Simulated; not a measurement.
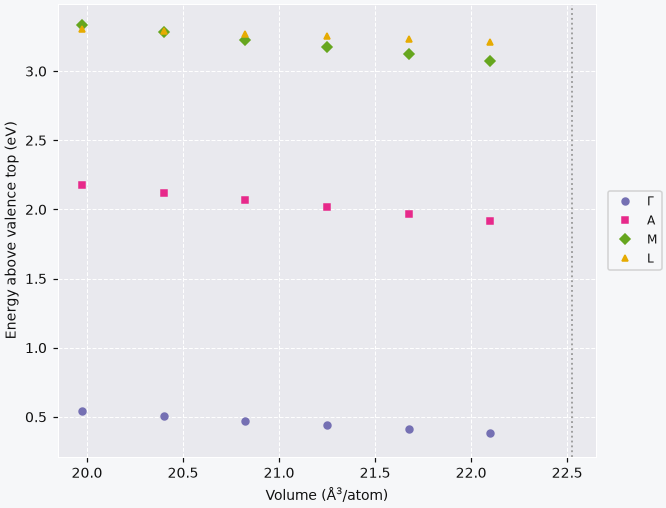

Lowest conduction level at each named k point, counted from the valence-band top at Γ. One run is left out (dotted line).

System: wurtzite CuCl, space group P6_3mc, 4 atoms in the cell. The cell is scaled at fixed shape and fractional positions. At 21.25 Å³/atom, a = 3.910 Å, c = 6.420 Å (hexagonal axes). Computed with an electronic-structure code: PBE, built-in PAW, no spin polarisation, no spin-orbit coupling, 8×8×4 k mesh, 420 eV cutoff.

| volume | Γ (eV) | A (eV) | M (eV) | L (eV) | pressure (GPa) |
| --- | --- | --- | --- | --- | --- |
| 19.98 Å³/atom | 0.54 | 2.18 | 3.34 | 3.31 | 0.1 |
| 20.40 Å³/atom | 0.51 | 2.12 | 3.28 | 3.29 | −0.8 |
| 20.83 Å³/atom | 0.47 | 2.07 | 3.23 | 3.27 | −1.7 |
| 21.25 Å³/atom | 0.44 | 2.02 | 3.18 | 3.25 | −2.4 |
| 21.68 Å³/atom | 0.41 | 1.97 | 3.13 | 3.23 | −3.1 |
| 22.10 Å³/atom | 0.39 | 1.92 | 3.08 | 3.21 | −3.7 |

Question: What does the missing run, at 22.53 Å³/atom, give?

Answer: Fits through the other points against the logarithm of the volume give 0.35 eV at Γ, 1.87 eV at A, 3.03 eV at M and 3.20 eV at L (straight lines). The run itself gives 0.36, 1.88, 3.03 and 3.19 eV, within 0.01 eV of the estimates.

Question: What are the deformation potentials dE/d ln V?

Answer: Straight lines against ln V have slopes of −1.5 eV at Γ, −2.5 eV at A, −2.6 eV at M and −0.9 eV at L.

Question: Which of these conduction levels is lowest, and does that change?

Answer: The lowest is the one at Γ, over the whole range, so among these points the gap stays direct.

LDA, GGA and most meta-GGA functionals understate gaps. The usual form of CuCl is zincblende.

Cost: 7 timed runs behind this (PBE single point; inputs of 4 atoms) took 4.7 to 9.7 s of wall time each (median 5.5 s), on 2 threads of Intel Xeon at 2.7 GHz. Launch command: `dft run input.yaml --threads 2 --pin off --max-ram 5120MiB --backend cpu --events-out ev --progress --plain --runs-dir out`. The hosts were shared with other jobs. The program was a development build.
